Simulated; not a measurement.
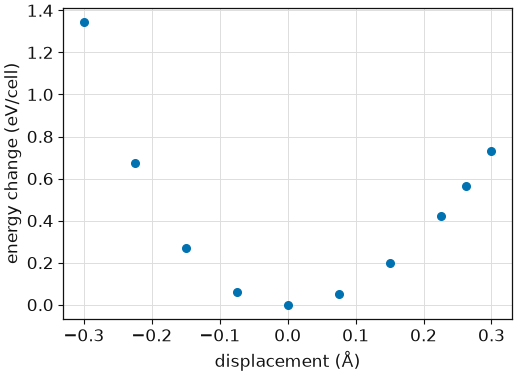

The picture above shows the energy change against displacement for Al₂O₃, space group P-6m2 (No. 187).

Starting cell:
```xyz
5
Lattice="2.8623 0.0000 0.0000 -1.4312 2.4788 0.0000 0.0000 0.0000 9.3196" Properties=species:S:1:pos:R:3 pbc="T T T"
Al    0.0000    0.0000    1.3864
Al    0.0000    0.0000    7.9332
O     0.0000    1.6526    2.0650
O     1.4312    0.8263    0.0000
O     0.0000    1.6526    7.2546
```

Calculation: one atom of a crystal moved along a line, all else fixed, by plane-wave density functional theory with PAW datasets, free energies less that of the undisturbed cell, pressure positive in compression; scalar-relativistic. Level: PBEsol, no spin polarisation.

```csv
setting,value
wave cutoff,420 eV
k mesh,12×12×4
occupations,Gaussian
smearing width,0.05 eV
k shift,"(0, 0, 0) (mesh steps)"
start,relaxed
moved atom,1
direction,"(0, -0.7661, -0.6427) (Cartesian unit vector)"
```

From this curve and the settings, what does the calculation give for the force along the direction (sum over moved atoms), pressure and gap on the k mesh at the same points?

The force along the direction (sum over moved atoms) falls from 11.1 eV/Å at displacement −0.3000 Å to −4.7 eV/Å at 0.3000 Å, and changes sign near 0.000 Å. The pressure goes from 7.849 GPa at displacement −0.3000 Å to 2.131 GPa at 0.3000 Å, not monotonically, with a low of −0.137 GPa at 0.0750 Å, and changes sign near −0.002 Å and 0.105 Å. The gap on the k mesh stays open and runs from 4.055 eV at displacement −0.3000 Å to 2.869 eV at 0.3000 Å, with its largest value, 4.986 eV, at −0.0750 Å.

```json
{"displacement (Å)": "-0.3000", "force along the direction (sum over moved atoms) (eV/Å)": "11.1", "pressure (GPa)": "7.849", "gap on the k mesh (eV)": "4.055"}
{"displacement (Å)": "-0.2250", "force along the direction (sum over moved atoms) (eV/Å)": "7.0", "pressure (GPa)": "4.347", "gap on the k mesh (eV)": "4.556"}
{"displacement (Å)": "-0.1500", "force along the direction (sum over moved atoms) (eV/Å)": "4.0", "pressure (GPa)": "2.050", "gap on the k mesh (eV)": "4.900"}
{"displacement (Å)": "-0.0750", "force along the direction (sum over moved atoms) (eV/Å)": "1.7", "pressure (GPa)": "0.666", "gap on the k mesh (eV)": "4.986"}
{"displacement (Å)": "0.0000", "force along the direction (sum over moved atoms) (eV/Å)": "0.0", "pressure (GPa)": "-0.014", "gap on the k mesh (eV)": "4.927"}
{"displacement (Å)": "0.0750", "force along the direction (sum over moved atoms) (eV/Å)": "-1.3", "pressure (GPa)": "-0.137", "gap on the k mesh (eV)": "4.728"}
{"displacement (Å)": "0.1500", "force along the direction (sum over moved atoms) (eV/Å)": "-2.5", "pressure (GPa)": "0.200", "gap on the k mesh (eV)": "4.371"}
{"displacement (Å)": "0.2250", "force along the direction (sum over moved atoms) (eV/Å)": "-3.6", "pressure (GPa)": "0.953", "gap on the k mesh (eV)": "3.656"}
{"displacement (Å)": "0.2625", "force along the direction (sum over moved atoms) (eV/Å)": "-4.1", "pressure (GPa)": "1.487", "gap on the k mesh (eV)": "3.259"}
{"displacement (Å)": "0.3000", "force along the direction (sum over moved atoms) (eV/Å)": "-4.7", "pressure (GPa)": "2.131", "gap on the k mesh (eV)": "2.869"}
```

Timing: 10 of the runs behind this (PBEsol single point; inputs of 5 atoms) needed 6.4 to 25 s of wall time each (median 18 s), on one thread of Intel Xeon Platinum 8259CL (Skylake/Cascade Lake). Launch command: `dft run input.yaml --threads 1 --pin off --max-ram 2560MiB --backend cpu --events-out ev --progress --plain --runs-dir out`. The hosts were shared, so the times are rough. The program was a development build.
